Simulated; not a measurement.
Ti₁₆Ru (cell with a defect)

```
CELL_PARAMETERS angstrom
-2.28977 3.96599 -5.66435
4.57954 0.00000 -5.66435
-2.28977 -3.96599 -5.66435
ATOMIC_POSITIONS crystal
Ru 0.14452 0.14452 0.14452
Ti 0.99599 0.99599 0.99599
Ti 0.83400 0.83400 0.83400
Ti 0.66693 0.66693 0.66693
Ti 0.50292 0.50292 0.50292
Ti 0.08447 0.76087 0.41603
Ti 0.91534 0.58378 0.25066
Ti 0.76087 0.41603 0.08447
Ti 0.58378 0.25066 0.91534
Ti 0.41603 0.08447 0.76087
Ti 0.25066 0.91534 0.58378
Ti 0.76087 0.08447 0.41603
Ti 0.58378 0.91534 0.25066
Ti 0.41603 0.76087 0.08447
Ti 0.25066 0.58378 0.91534
Ti 0.08447 0.41603 0.76087
Ti 0.91534 0.25066 0.58378
```

Computed without spin polarisation.

Method: DFT PBE, scalar-relativistic, plane waves, PAW.

What can the converged valence pseudo-density and electron localisation function tell about the bonding?

Answer. Ti–Ru (2.52 Å): ρ at the midpoint is about 0.46 e/Å³; the ELF is about 0.35 at the midpoint.
Ti–Ti (2.79 Å): the density is about 0.2 e/Å³ at the midpoint; the ELF is about 0.15 at the midpoint: no shared electron pair shows on this line.
The ELF has a maximum of about 0.85 in the space between the atoms, 2.0 Å from five Ti atoms, on no atom or two-centre bond.

Metal or insulator at this level of theory?

Answer. It has no gap at the Fermi level at this level of theory.

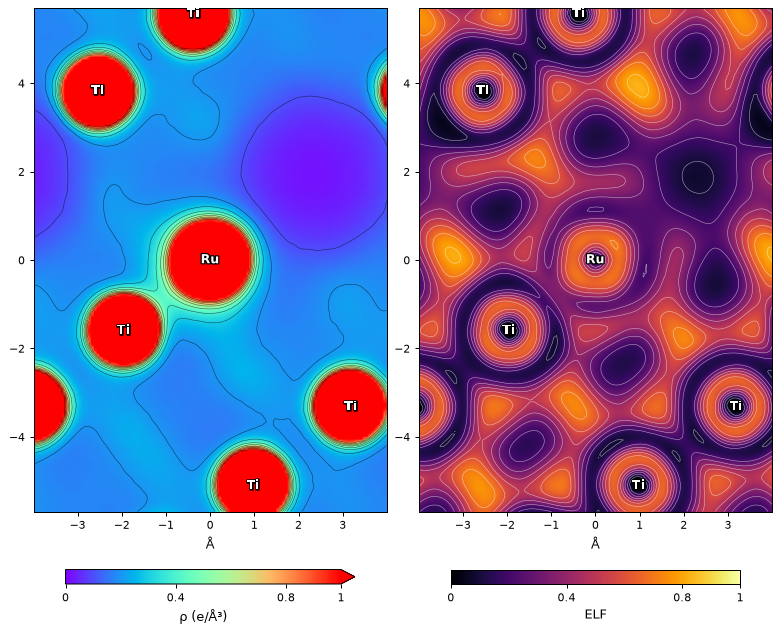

Computed valence pseudo-density and electron localisation function on the (101̄) plane of the calculation cell, in this order. 

Timing: the PBE relaxation behind this (17 atoms in its input) took 3 min of wall time on 4 threads of Arm Neoverse V1, with a peak memory of 1.2 GiB. Launch command: `dft run input.yaml --threads 4 --pin off --max-ram 8192MiB --backend cpu --events-out ev --progress --plain --runs-dir out`. The host was shared, and the program was a development build.
